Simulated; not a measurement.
**KTa$_{8}$: single-point calculation (part 2 of 2)**

Continued. System: KTa$_{8}$ (slab, 9 atoms in the cell). Method: DFT PBEsol, scalar-relativistic, plane waves, PAW, no spin polarisation; cutoff 420 eV, 6×6×1 k-mesh, Gaussian smearing of 0.1 eV. The structure derives from an entry of the Crystallography Open Database. It belongs to a series of runs on one base structure; here: K lifted by +3.00 A from its best place.

Geometry of the input (Å; fractional positions):
```
4.6394  0.0000  0.0000
-2.3197  4.0178  0.0000
0.0000  0.0000  25.6290
Ta 0.6667  0.3333  0.3317
Ta 0.3333  0.6667  0.3686
Ta 0.0000  0.0000  0.4056
Ta 0.6667  0.3333  0.4425
Ta 0.3333  0.6667  0.4754
Ta 0.0000  0.0000  0.5189
Ta 0.6667  0.3333  0.5509
Ta 0.3333  0.6667  0.5769
K  1.0000  1.0000  0.7861
```

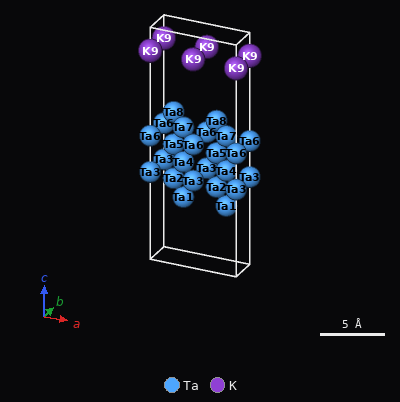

Figure 1. The input geometry (spheres-only view of the 2 × 1 repeat of the cell, with the vacuum cut short, seen slightly off an axis; atoms are numbered from 1 in the order of the input). An atom can appear more than once, as a periodic image.

Output, continued
```
--- Per-component energies (eV) ---
  E_band       = -2461.355994
  E_kinetic    = 3172.043397
  E_local      = -109404.588003  (includes V_loc(G=0)·N_el)
  E_nonlocal   = 158.932981
  E_hartree    = 53168.138003
  E_xc         = -1858.887677
  E_vxc        = -1780.505798  (∫ρ·V_xc dr)
  E_paw        = -66942.024138  (= ΣΔE_a)
  E_vpaw       = -949.880827  (= ΣTr[D̂ρ^β])
  E_aug_tail   = 0.001142  (compensation charges beyond the density's cutoff)
  E_efield     = 0.001132  (sawtooth field / dipole correction)
  E_vefield    = 6.279234  (∫n·V_field dr)
  E_ewald      = 41744.122430
  E_core_change = 1.817057  (= ΣΔE_core)
  E_smearing   = -0.058232  (= −TS)
  E_closure    = -0.000000  (closes the sum)
  Σ components = -79960.501907   (vs F -79960.501907, Δ=0.00e0)
--- Forces (eV/Å), atoms counted from 1 ---
  atom   1  Ta     0.00000000    -0.00000000     1.93554781
  atom   2  Ta     0.00000000     0.00000000     0.02419900
  atom   3  Ta    -0.00000000     0.00000000    -1.20164843
  atom   4  Ta    -0.00000000    -0.00000000    -0.83139820
  atom   5  Ta     0.00000000     0.00000000     0.02322552
  atom   6  Ta     0.00000000    -0.00000000     0.05047020
  atom   7  Ta    -0.00000000    -0.00000000     0.07186412
  atom   8  Ta     0.00000000     0.00000000     0.06810585
  atom   9  K     -0.00000000     0.00000000    -0.14037413
  max |Σ_I F_I| component: 8.25e-6 eV/Å
--- Stress (GPa, compression-positive) ---
       -2.294231       0.000000      -0.000000
        0.000000      -2.294231      -0.000000
       -0.000000      -0.000000      -1.707056
  P = ⅓ Tr σ = -2.0985 GPa (-20.985 kbar)
--- Band table (eV; the first three rows and the last of 7) ---
  k-point 0: bands = ["-63.6235", "-63.2624", "-63.1192", "-63.0924", "-62.7692", "-62.7002", "-62.6541", "-62.5564", "-30.3204", "-30.1614", "-30.1062", "-30.1062", "-29.9529", "-29.9529", "-29.8402", "-29.8402", "-29.8133", "-29.7986", "-29.7986", "-29.5632", "-29.4876", "-29.4724", "-29.4724", "-29.4528", "-29.1337", "-29.1337", "-28.9838", "-28.9807", "-28.9807", "-28.8452", "-28.8193", "-28.8193", "-27.9568", "-11.5011", "-11.4633", "-11.4633", "-3.2190", "-1.5251", "0.5802", "0.5802", "0.6689", "1.8295", "1.8295", "2.2160", "2.4919", "2.5777", "2.5777", "2.6806", "2.9053", "2.9053", "3.0453", "3.2577", "3.2577", "3.6038", "3.6038", "3.8934", "4.0208", "4.0208", "4.3133", "4.6051", "4.6051", "4.9728", "5.4163", "6.0811", "6.6103", "6.6103", "6.7810", "6.7810"]
  k-point 1: bands = ["-63.6230", "-63.2603", "-63.1174", "-63.0916", "-62.7707", "-62.7026", "-62.6503", "-62.5619", "-30.3293", "-30.1859", "-30.1317", "-30.1102", "-30.0507", "-30.0001", "-29.8458", "-29.8363", "-29.8079", "-29.7240", "-29.7233", "-29.5664", "-29.4875", "-29.4648", "-29.4348", "-29.3556", "-29.1434", "-29.1239", "-29.0350", "-28.9809", "-28.9682", "-28.8818", "-28.8277", "-28.8172", "-27.9561", "-11.4992", "-11.4777", "-11.4668", "-2.8189", "-1.2332", "0.6023", "0.7846", "0.8071", "1.3717", "1.8568", "1.9857", "1.9914", "2.3148", "2.5050", "2.6906", "2.9732", "3.0555", "3.2432", "3.2874", "3.3677", "3.8458", "3.8564", "3.9847", "4.1429", "4.3174", "4.4610", "4.6359", "4.8980", "5.1814", "5.5750", "6.1434", "6.3496", "6.4860", "6.5026", "6.5636"]
  k-point 2: bands = ["-63.6221", "-63.2560", "-63.1137", "-63.0897", "-62.7739", "-62.7076", "-62.6405", "-62.5751", "-30.3503", "-30.2334", "-30.1900", "-30.1414", "-30.1026", "-29.9699", "-29.8943", "-29.8570", "-29.7838", "-29.7040", "-29.6376", "-29.5129", "-29.4708", "-29.4333", "-29.3629", "-29.2496", "-29.1813", "-29.1299", "-29.1026", "-28.9989", "-28.9834", "-28.9076", "-28.8140", "-28.8131", "-27.9546", "-11.5064", "-11.4955", "-11.4737", "-1.7375", "-0.5057", "0.5420", "0.5808", "1.0462", "1.2598", "1.4276", "1.5222", "2.2973", "2.3869", "2.5668", "2.5772", "2.9343", "3.0184", "3.1705", "3.2259", "3.7342", "3.7404", "4.1061", "4.2346", "4.3047", "4.3745", "4.7054", "4.7738", "5.0387", "5.4173", "5.7309", "5.9523", "6.0851", "6.2655", "6.5118", "6.7072"]
  k-point 6: bands = ["-63.6215", "-63.2531", "-63.1109", "-63.0880", "-62.7762", "-62.7116", "-62.6291", "-62.5892", "-30.3687", "-30.2794", "-30.1717", "-30.0893", "-30.0719", "-29.9260", "-29.9231", "-29.9110", "-29.8077", "-29.7888", "-29.7303", "-29.5045", "-29.4452", "-29.3826", "-29.3317", "-29.1430", "-29.1398", "-29.1076", "-29.1069", "-29.0547", "-29.0250", "-28.8794", "-28.8371", "-28.7920", "-27.9534", "-11.5034", "-11.5034", "-11.4927", "-0.1367", "-0.0607", "-0.0603", "0.5075", "0.9818", "1.0397", "1.3970", "1.5105", "2.0765", "2.5208", "2.9924", "3.0835", "3.1249", "3.1710", "3.2578", "3.4761", "3.8111", "3.9636", "4.1127", "4.1604", "4.2174", "4.2357", "4.3969", "4.5802", "5.0601", "5.4812", "5.5786", "5.7587", "5.8736", "5.9111", "6.0046", "6.0930"]
```

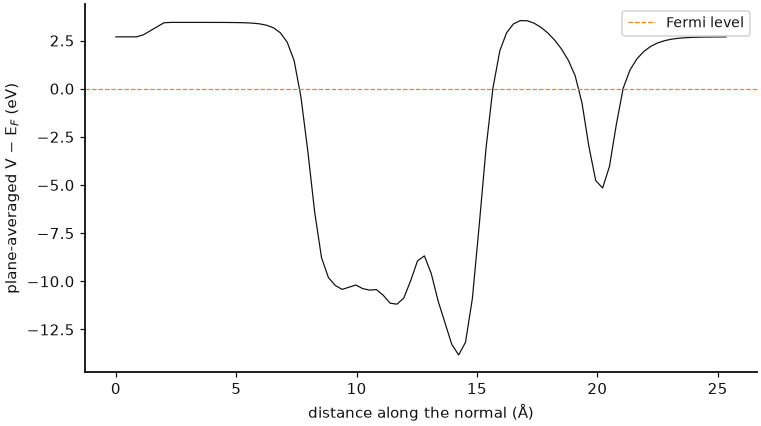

Figure 2. Plane average of the electrostatic potential energy of an electron across the cell, from the Fermi level. The vacuum level lies 2.69 eV above the Fermi level on the upper side and 3.44 eV on the lower.

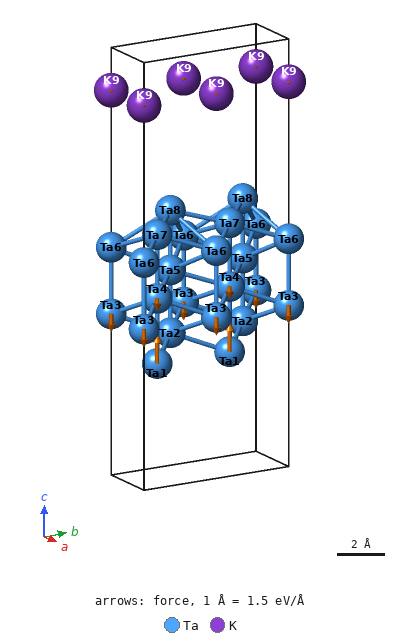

Figure 3. Forces on the atoms as orange arrows (ball-and-stick view of the 1 × 2 repeat of the cell, with the vacuum cut short, seen slightly off an axis; atoms are numbered from 1 in the order of the input); the smallest are left out. The largest act on Ta1 (1.94 eV/Å); Ta3 (1.20 eV/Å); Ta4 (0.83 eV/Å). The geometry is not a stationary point of this energy.

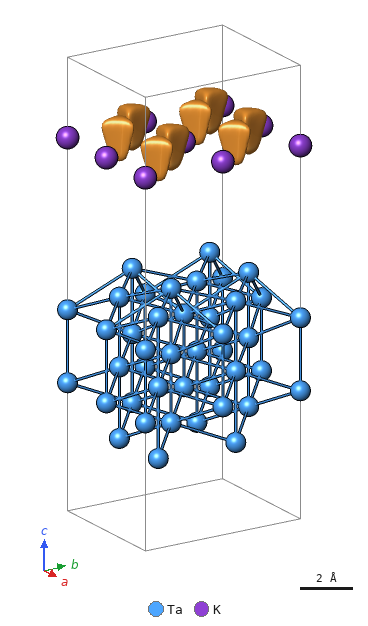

Figure 4. Isosurface of the ELF at 0.6 (orange), seen slightly off an axis. Only the valence region is drawn (cores and ρ < 0.01 e/Å³ removed). Sticks mark near contacts. Along the contacts the grid gives the following. Ta–Ta (2.60 Å): the ELF is about 0.35 at the midpoint (no localised pair between them). Ta–Ta (2.74 Å): the ELF is about 0.30 at the midpoint; no shared electron pair. In a PAW calculation such maps are meaningful between the atoms, not at the nuclei.

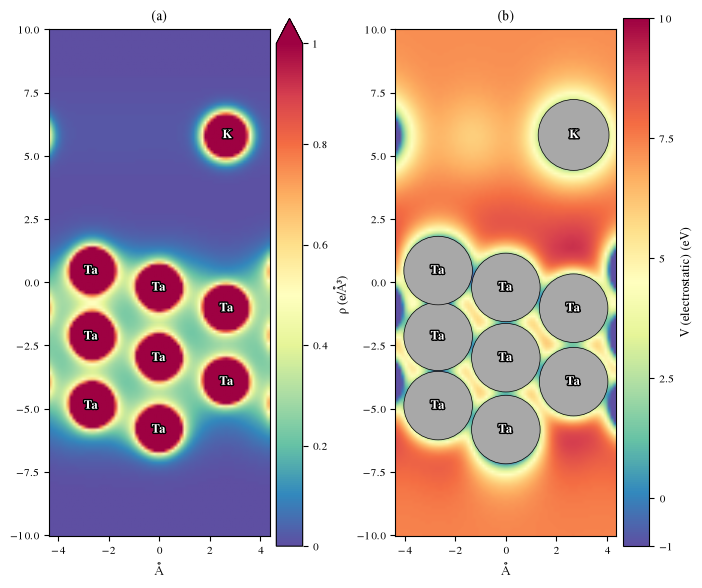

Figure 5. (a) valence electron density; (b) electrostatic potential (local pseudopotential plus Hartree) felt by an electron on the (110) plane of the calculation cell, a cut from vacuum to vacuum. Grey discs, where drawn, cover atomic cores. Atoms in the plane: Ta and K. Ta–Ta (2.60 Å): the density is about 0.5 e/Å³ at the midpoint. Ta–Ta (2.74 Å): ρ at the midpoint is about 0.38 e/Å³. Ta–Ta (2.80 Å): ρ at the midpoint is about 0.35 e/Å³. Ta–Ta (2.91 Å): ρ is about 0.29 e/Å³ halfway. The density dies away to nearly zero in the vacuum.

Key numbers

```csv
quantity,value
outcome,converged
electrons treated,113
free energy,−79960.5019 eV
"work function, top face",2.69 eV
"work function, bottom face",3.44 eV
Fermi energy,4.251 eV
gap on the k-point mesh,none (metallic)
work function (upper face),2.69 eV
largest force (length of the vector),1.936 eV/Å
hardware,"2 threads of Arm Neoverse V2, 24 GiB of memory available, shared host"
wall time,21 s (CPU time 42 s)
peak memory,0.76 GiB
```

Notes

Notes on the run: the density in the vacuum is higher than it should be, so vacuum levels may be off; the exchange-correlation potential is rough where the density is thin. Spin–orbit coupling is left out, which matters for Ta.
